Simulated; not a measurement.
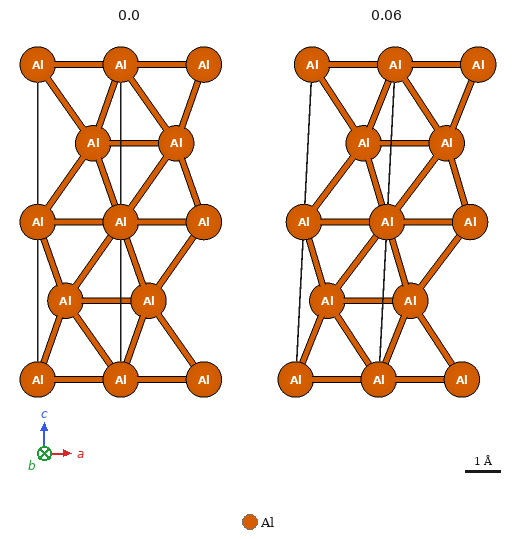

Crystalline Al (set up in P6_3/mmc), under shear of c along a (cell held, atoms relaxed), with energies (extrapolated to zero smearing) counted from the relaxed crystal, which is the row at zero. The picture shows the first and the last member. A ball-and-stick model of the cell of the calculation, repeated 2 × 1 × 1 with one cell outlined, seen along the b axis.

Computed with an electronic-structure code: DFT PBE+D3(BJ), scalar-relativistic, plane waves, PAW. Set-up: plane-wave cutoff 420 eV; k-point mesh 24 × 24 × 6; occupations gaussian; smearing width 0.1 eV; no spin polarisation; atoms relaxed in a fixed cell; force threshold 0.008 eV/Å.

```tsv
strain	energy (meV/atom)	a (Å)	c (Å)
0.0	0.00	2.815	9.242
0.01	?	?	?
0.02	0.54	2.815	9.244
0.03	1.35	2.815	9.246
0.04	2.47	2.815	9.249
0.06	5.65	2.815	9.258
```

Q: Fill in the missing row.

A: A parabola through three neighbouring rows (0.0, 0.02, 0.03) gives, with Lagrange weights, (0.3333)(0.00) + (1.0000)(0.54) + (−0.3333)(1.35) = 0.09 meV/atom. The calculation gives 0.09 meV/atom (a = 2.815 Å, c = 9.242 Å). The estimate is right to the digits shown. From the first member to the last: Al–Al 2.825 → 2.900 Å, Al–Al 2.825 → 2.763 Å, Al–Al 2.825 → 2.820 Å.

The whole series:

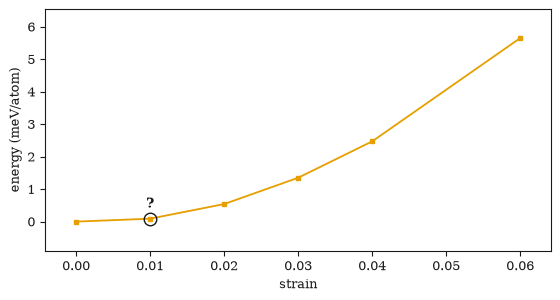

Wall times with 4 atoms in the input, where recorded: PBE+D3(BJ) single point, 10 s; PBE+D3(BJ) relaxation (5 runs), 61 to 87 s each. They ran on one thread of Arm Neoverse V2. Launch command: `dft run input.yaml --threads 1 --pin off --max-ram 2560MiB --backend cpu --events-out ev --progress --plain --runs-dir out`. This isn't a like-for-like benchmark. The hosts were shared, and the program was a development build.
